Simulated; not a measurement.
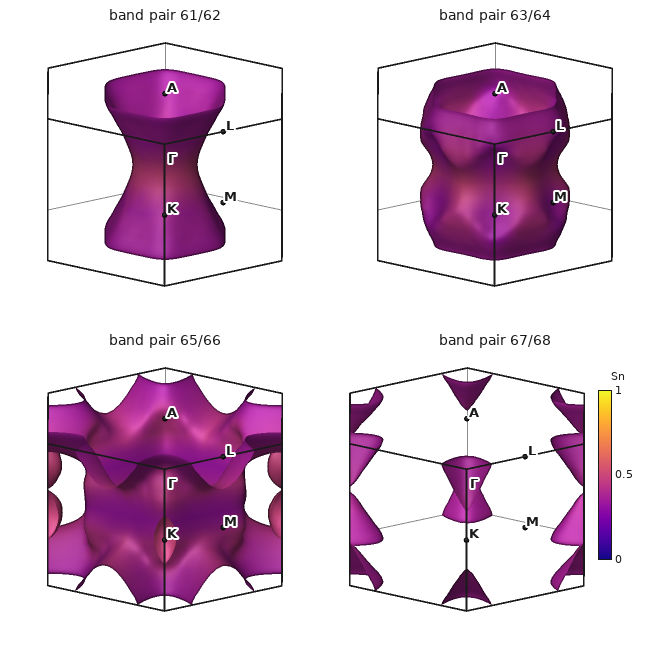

Fermi surface of SnPt (space group P6_3/mmc, No. 194), coloured by the weight of the states on Sn (Voronoi cells).

Theory: DFT PBEsol, spin-orbit coupling, plane waves, PAW; levels and slopes on a dense k mesh at the converged density. Non-magnetic. With an inversion centre and no moment every band is doubly degenerate; a pair is shown and named once. k mesh for the levels: 18×18×12. Unrelaxed database geometry.

How much Sn character do the sheets have, and what else?

Band pair 61/62: Pt (61 %) and Sn (39 %). Band pair 63/64: Pt (60 %) and Sn (40 %). Band pair 65/66: Pt (60 %) and Sn (40 %). Band pair 67/68: Pt (62 %) and Sn (38 %).

The run behind this (4 atoms in its input) took 9.3 min (wall time) on one thread of Arm Neoverse V2, with a peak memory of 1.5 GiB. The host was shared, and the program was a development build.
